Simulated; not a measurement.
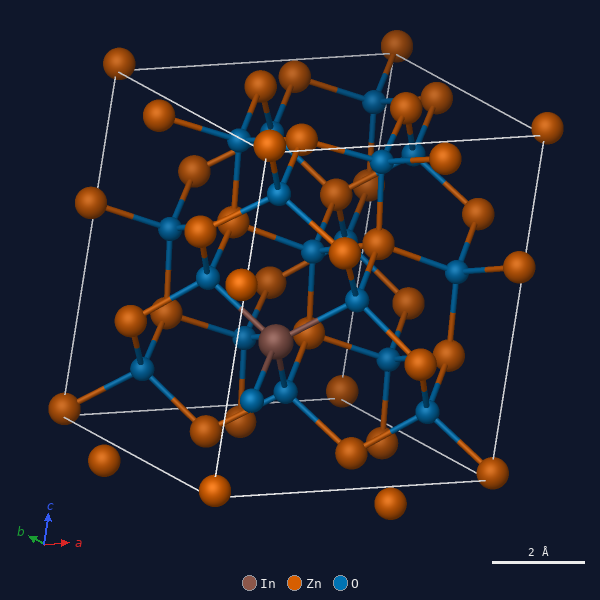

We look at a ball-and-stick model of the crystal from a general direction. The lines enclose the supercell; boundary atoms appear with their images. The host is ZnO, in a cell of 36 sites, and the cell carries a charge of +1.

> What defect is present?

Indium on a zinc site (a substitutional impurity). It is bonded to four O in a tetrahedral arrangement at about 2.1 Å.

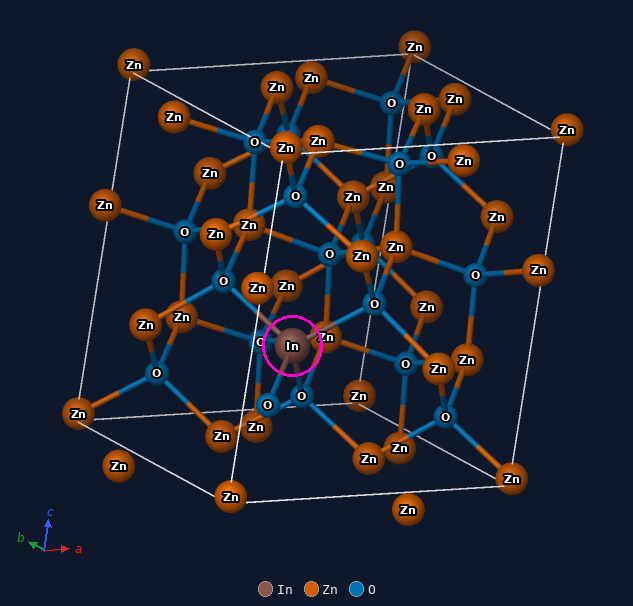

The same cell with a ring at the defect's site.

The atoms were relaxed in the host's cell with DFT PBEsol, scalar-relativistic, plane waves, PAW.

Time and hardware: the PBEsol relaxation behind this needed 17 s of wall time on 8 threads of Arm Neoverse V1. Shared machine; development build.
